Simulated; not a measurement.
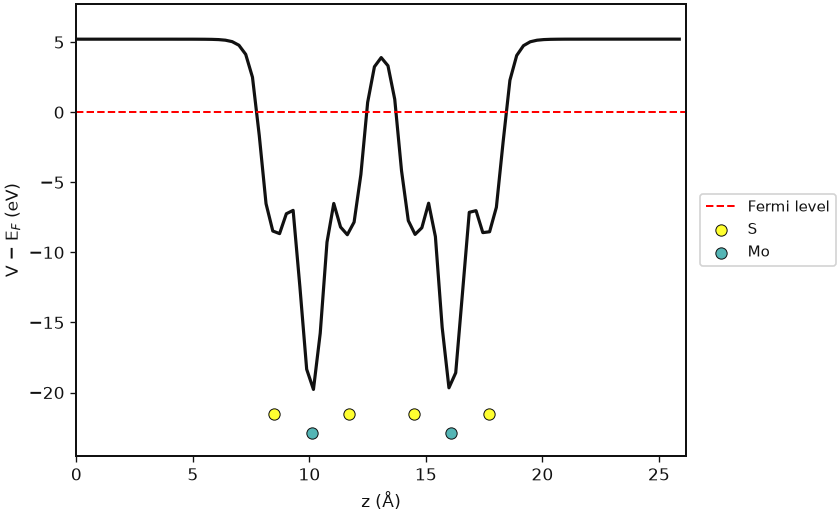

Plane-averaged electrostatic potential energy of an electron across the slab; circles at the bottom mark the heights of the atoms (positions after relaxation).

System: a (001) slab cut from MoS$_{2}$ (R-3m), ended by S planes, 6 atoms in the cell.

Level of theory: DFT PBE+D3(BJ), scalar-relativistic, plane waves, PAW, no spin polarisation, 9×9×1 k mesh, 420 eV cutoff, Gaussian smearing of 0.1 eV.

Question: Read off the work function of each face.

Answer: The work function is 5.21 eV, the same on both faces. The two vacuum levels agree, so the slab has no net dipole along its normal.

Question: How thick are slab and vacuum?

Answer: The outermost atoms are 9.2 Å apart, which leaves 17.0 Å of vacuum in a cell 26.2 Å high.

A run of the PBE+D3(BJ) relaxation behind this (6 atoms in its input) needed 7.2 s (wall time) on 2 threads of Arm Neoverse V2, with a peak memory of 0.45 GiB. The host was shared, and the program was a development build.
